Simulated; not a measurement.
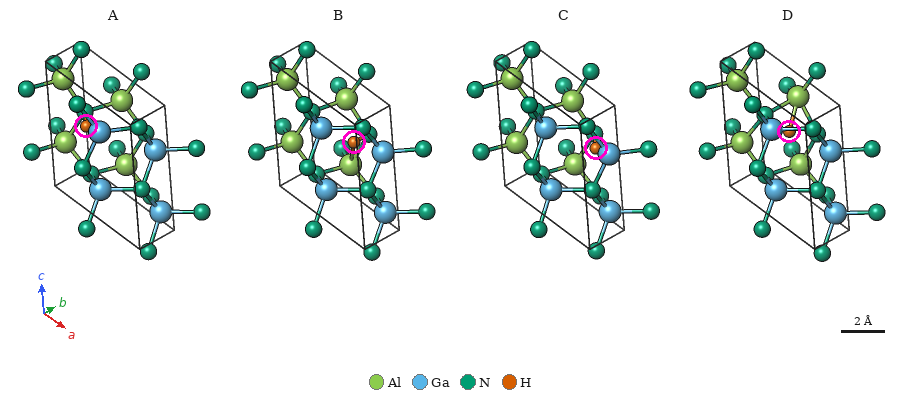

4 geometries from a converged minimum-energy path of a defect cell of composition Al$_{4}$Ga$_{4}$HN$_{8}$ (cell charge +1) (17 atoms in the cell), shuffled. Style: ball-and-stick. Shown: the reduced simulation cell (origin moved), slightly off an axis. The moving atom is ringed, with any periodic copies. Lengths and directions refer to the drawn axes. Bonds to atoms that aren't drawn are left out.

These are results of DFT PBE, scalar-relativistic, plane waves, PAW, not measurements. Run with plane-wave cutoff 420 eV; k-point mesh 2 × 2 × 2; Gaussian smearing 0.02 eV; 3 movable images; climbing image.

### One of them is the converged climbing image. Which?

D. In order along the path, whose images run from 0 to 4: A (image 0, 0.00 eV), D (image 2, +0.97 eV), B (image 3, +0.09 eV), C (image 4, 0.00 eV). The H atom travels furthest, 3.17 Å from end to end, along [1 1 0], on a path that bends up to 0.52 Å away from the straight line. At the highest image its nearest neighbour (N) is 1.44 Å away, against 1.02 Å at the start, and the surrounding atoms stand up to 0.28 Å off the mean of their end positions. Breaking: H–N (1.02 → 3.32 Å). Forming: H–N (3.32 → 1.02 Å).

Limits of the set-up: the periodic images lie only 6.0 Å apart, so the values are limited by the cell's size; the cell is charged, on a uniform background, and energies carry no finite-size correction.

A run of the PBE path search behind this (17 atoms in its input) took 67 s on 4 threads of Arm Neoverse V1, with a peak memory of 0.85 GiB. Launch command: `dft run input.yaml --threads 4 --pin off --max-ram 8192MiB --backend cpu --events-out ev --progress --plain --runs-dir out`. The host was shared, and the program was a development build.
